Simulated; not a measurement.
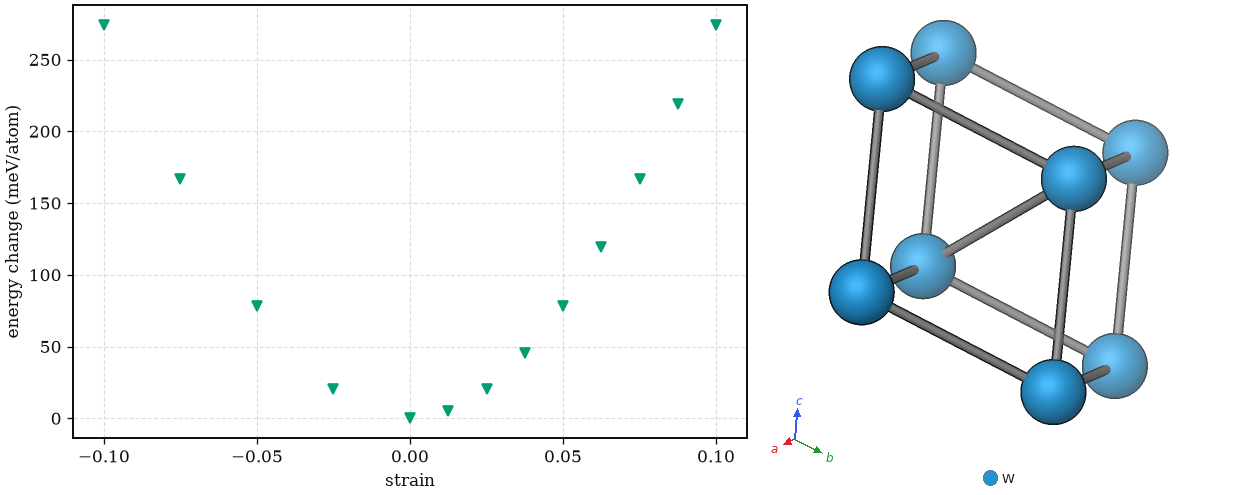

The plot gives the computed energy change against strain for W, space group Im-3m (No. 229). The cell is drawn beside the plot.

Structure:
```xyz
1
Lattice="-1.5973 1.5973 1.5973 1.5973 -1.5973 1.5973 1.5973 1.5973 -1.5973" Properties=species:S:1:pos:R:3 pbc="T T T"
W     0.0000    0.0000    0.0000
```

Method: homogeneous strain of a crystal along one Voigt pattern with engineering shear, fractional coordinates fixed, by plane-wave density functional theory with PAW datasets, free energies less that of the undisturbed cell, pressure positive in compression; scalar-relativistic. Level: PBE, no spin polarisation.

wave cutoff 420 eV; k mesh 20×20×20; occupations Gaussian; smearing width 0.15 eV; k shift (0, 0, 0) (mesh steps); start as given; strain pattern (1, -1, 0, 0, 0, 0) (xx yy zz yz xz xy with engineering shear).

The points at strain −0.075, −0.025, 0.05 and 0.1 follow from computed ones by symmetry.

From this curve and the settings, what does the calculation give for the tensile stress summed over the strain pattern and pressure at the same points?

The tensile stress summed over the strain pattern rises from −42.1 GPa at strain −0.1000 to 42.1 GPa at 0.1000, and changes sign near 0.000. The pressure goes from 4.175 GPa at strain −0.1000 to 4.175 GPa at 0.1000, not monotonically, with a low of −3.101 GPa at 0.0000, and changes sign near −0.063 and 0.064.

```json
{"strain": "-0.1000", "tensile stress summed over the strain pattern (GPa)": "-42.1", "pressure (GPa)": "4.175"}
{"strain": "-0.0750", "tensile stress summed over the strain pattern (GPa)": "-39.4", "pressure (GPa)": "1.102"}
{"strain": "-0.0500", "tensile stress summed over the strain pattern (GPa)": "-29.1", "pressure (GPa)": "-1.173"}
{"strain": "-0.0250", "tensile stress summed over the strain pattern (GPa)": "-16.0", "pressure (GPa)": "-2.587"}
{"strain": "0.0000", "tensile stress summed over the strain pattern (GPa)": "0.0", "pressure (GPa)": "-3.101"}
{"strain": "0.0125", "tensile stress summed over the strain pattern (GPa)": "8.3", "pressure (GPa)": "-2.968"}
{"strain": "0.0250", "tensile stress summed over the strain pattern (GPa)": "16.0", "pressure (GPa)": "-2.587"}
{"strain": "0.0375", "tensile stress summed over the strain pattern (GPa)": "23.0", "pressure (GPa)": "-1.983"}
{"strain": "0.0500", "tensile stress summed over the strain pattern (GPa)": "29.1", "pressure (GPa)": "-1.173"}
{"strain": "0.0625", "tensile stress summed over the strain pattern (GPa)": "34.6", "pressure (GPa)": "-0.151"}
{"strain": "0.0750", "tensile stress summed over the strain pattern (GPa)": "39.4", "pressure (GPa)": "1.102"}
{"strain": "0.0875", "tensile stress summed over the strain pattern (GPa)": "41.7", "pressure (GPa)": "2.586"}
{"strain": "0.1000", "tensile stress summed over the strain pattern (GPa)": "42.1", "pressure (GPa)": "4.175"}
```

Caveats: reference crystal is not relaxed.

Timing: 9 of the runs behind this (PBE single point) took 2.6 to 11 s of wall time each (median 11 s), on one thread of Arm Neoverse V2. Launch command: `dft run input.yaml --threads 1 --pin off --max-ram 2560MiB --backend cpu --events-out ev --progress --plain --runs-dir out`. The hosts were shared, and the program was a development build.
